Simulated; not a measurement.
Input of the run:

```
crystal:
  lattice:
    - [1.5783050317, 0.9112348349, 5.3949797804]
    - [-1.5783050317, 0.9112348349, 5.3949797804]
    - [0.0, -1.8224696698, 5.3949797804]
  atoms:
    - { symbol: Na, position: [0.5, 0.5, 0.5] }
    - { symbol: Sc, position: [0.0, 0.0, 0.0] }
    - { symbol: O, position: [0.2651554853, 0.2651554853, 0.2651554853] }
    - { symbol: O, position: [0.7348445147, 0.7348445147, 0.7348445147] }
kpoints:
  mp_grid: { grid: [10, 10, 10] }
  band_path:
    path:
      - [[0.0, 0.0, 0.0], [0.5, 0.5, 0.5], [0.814314243679, 0.185685756321, 0.5]]
      - [[0.5, -0.185685756321, 0.185685756321], [0.5, 0.0, 0.0], [0.0, 0.0, 0.0], [0.34284287816, -0.34284287816, 0.0]]
      - [[0.65715712184, 0.0, 0.34284287816], [0.5, 0.0, 0.5], [0.0, 0.0, 0.0]]
    npoints: 10
hamiltonian:
  xc: pbe
scf:
  occupations: { method: fermi_dirac, width: 0.02 }
  n_extra_bands: 5
output:
  forces: true
  stress: true
  eigenvalues: true
  write_density: true
  write_potential: true
  elf: true
  volumetric_format: npy
```

System: NaScO2, space group R-3m (No. 166), 4 atoms in the primitive cell, relaxed with r2SCAN.

Computed with an electronic-structure code: PBE, built-in PAW set, no spin polarisation, no spin-orbit coupling, 10×10×10 k mesh, 420 eV cutoff, Fermi-Dirac smearing of 0.02 eV.

What does the calculation give for the electronic structure?

There is a gap; over the k points computed it is 4.07 eV (indirect; the smallest direct gap on the k mesh is 4.73 eV). Within the window shown, the tallest peak of the filled states lies 1.6 eV under the valence-band top, at about 5.1 states per eV and cell.

LDA, GGA and most meta-GGA functionals understate gaps. The cell is at 3 GPa in this functional.

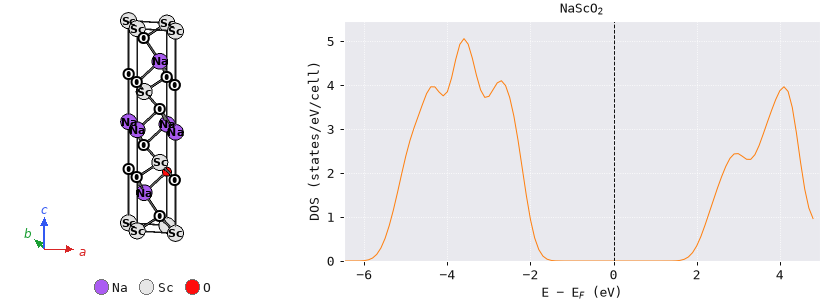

Density of states, beside the structure. Energies are counted from the Fermi level. The DOS curve is built from the levels of the k mesh with Gaussians 0.55 eV wide, which also blur the band edges; ripples of that width can come from the mesh.

Cost: the PBE band structure behind this (4 atoms in its input) took 4.2 s (wall time) on 2 threads (processor not recorded). Command: `dft run input.yaml --threads 2 --pin off --max-ram 2211MiB --backend cpu --events-out ev --progress --plain --runs-dir out`. The program was a development build.
